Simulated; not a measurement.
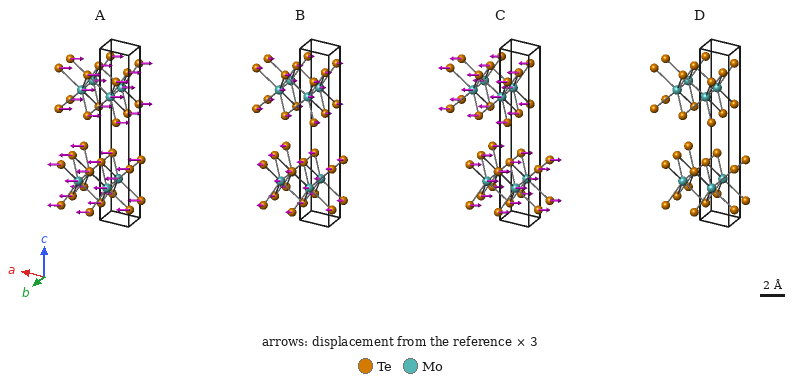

Energy scan for a crystal of Te2Mo (P6_3/mmc), in which a normal mode at the zone centre (one arbitrary combination within a set of 2 degenerate modes) is frozen in with the cell fixed, the amplitude being the largest displacement of an atom. A ball-and-stick model of the cell of the calculation, repeated 2 × 2 × 1 with one cell outlined, seen from a free direction. Purple arrows: displacements from the reference.

Level of theory: DFT PBE, scalar-relativistic, plane waves, PAW. (plane-wave cutoff 420 eV; k-point mesh 12 × 12 × 2; occupations gaussian; smearing width 0.05 eV; no spin polarisation). Energies (free energies at the smearing named) are counted from the relaxed crystal.

Rank the frames from lowest to highest energy.

Lowest first: D (the amplitude 0.00 Å, 0.0 meV/cell), B (the amplitude −0.20 Å, 7.4 meV/cell), C (the amplitude 0.35 Å, 15.9 meV/cell), A (the amplitude −0.40 Å, 28.7 meV/cell). Over the whole scan: the harmonic wavenumber of the mode is 12 cm⁻¹, a stable vibration. Of the computed points the lowest is at the amplitude 0.00 Å, 0.0 meV/cell. The well is lopsided: at ±0.40 Å the energy is 1.5 times higher on the negative side.

Limits of the set-up: without a dispersion correction the spacing of layers or molecules that only dispersion holds together is unreliable.

Wall-clock times, where recorded: PBE single point (10 runs, 6 atoms), 6 to 20 s each; PBE phonon run, 70 s. They ran on 2 threads of Intel Xeon 6975P-C (Granite Rapids). Launch command: `dft run input.yaml --threads 2 --pin off --max-ram 5120MiB --backend cpu --events-out ev --progress --plain --runs-dir out`. The times give a sense of scale, and aren't a controlled comparison. The hosts were shared, so the times are rough. The program was a development build.
